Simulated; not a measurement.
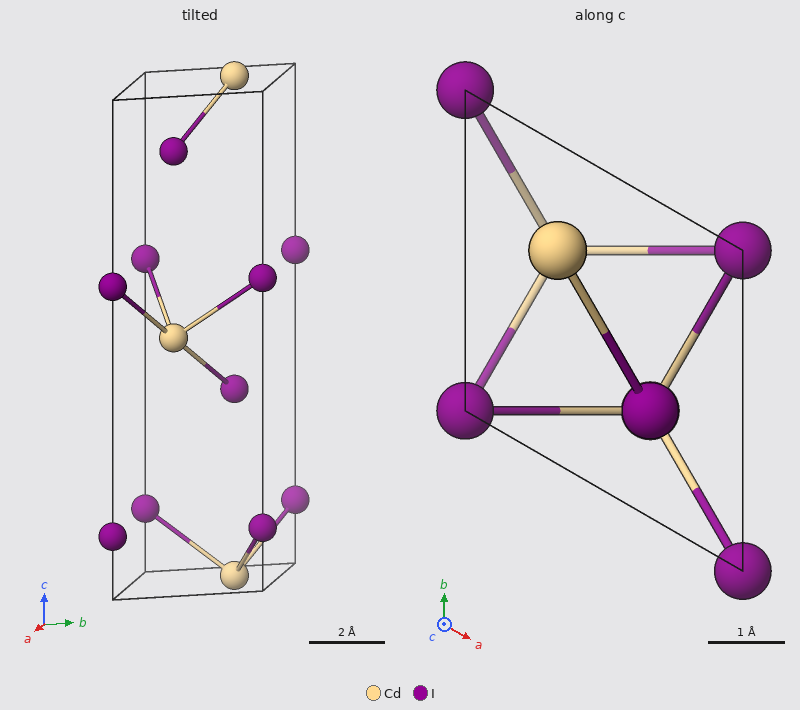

A ball-and-stick rendering, viewed slightly off an axis and along the c axis. The frame is the conventional unit cell; atoms at its boundary are shown with their periodic copies. Cell: a = 4.24 Å, b = 4.24 Å, c = 13.66 Å, α = 90.00°, β = 90.00°, γ = 120.00°.

The initial geometry was a structure as deposited in the Crystallography Open Database. Earlier steps of the study may have refined or changed the cell and positions. It went into a calculation with the program.

> Give a description of the structure.

The formula is CdI2. The structure has P6_3mc (No. 186) symmetry and a primitive hexagonal lattice. The cell comprises 2 formula units: 2 Cd, 4 I. Each Cd atom is coordinated by six I in an octahedral arrangement at about 3.0 Å. Each I atom has three Cd in a trigonal pyramidal arrangement at about 3.0 Å around it. The contacts within bonding distance build CdI2 layers parallel to (001).

The calculation: unnamed code, DFT PBE+D3(BJ), scalar-relativistic, plane waves, PAW, with an energy cutoff of 420 eV, a 9×9×2 sampling of the Brillouin zone, Gaussian smearing of 0.02 eV, no spin polarisation.

> Classify it as metallic or gapped, with the value.

A semiconductor at this level, with a gap of 2.17 eV, indirect.

> What are the atomic charges by Bader's partition?

Cd +0.79 e; I -0.39 e.

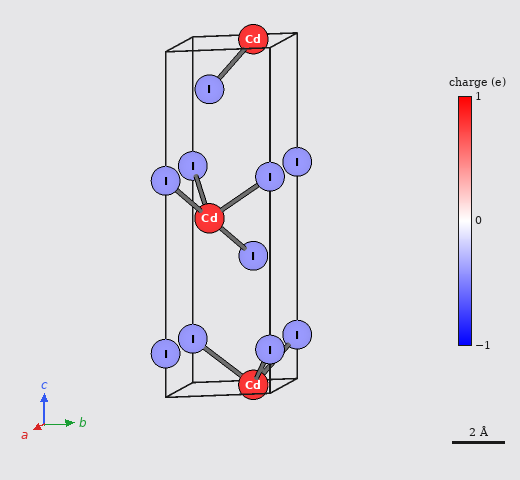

The atoms coloured by those charges. The run's cell of 6 atoms is drawn, so axes and origin can differ from the first picture.

> Does the calculation find this structure at rest?

Yes. All forces vanish to within 0.01 eV/Å. The pressure is 0.0 GPa, close to zero.

The PBE+D3(BJ) single point behind this (6 atoms in its input) took 3.8 min of wall time on one thread of Intel Xeon Platinum 8259CL (Skylake/Cascade Lake). The command was `dft run input.yaml --threads 1 --pin off --max-ram 2560MiB --backend cpu --events-out ev --progress --plain --runs-dir out`. The host was shared, and the program was a development build.
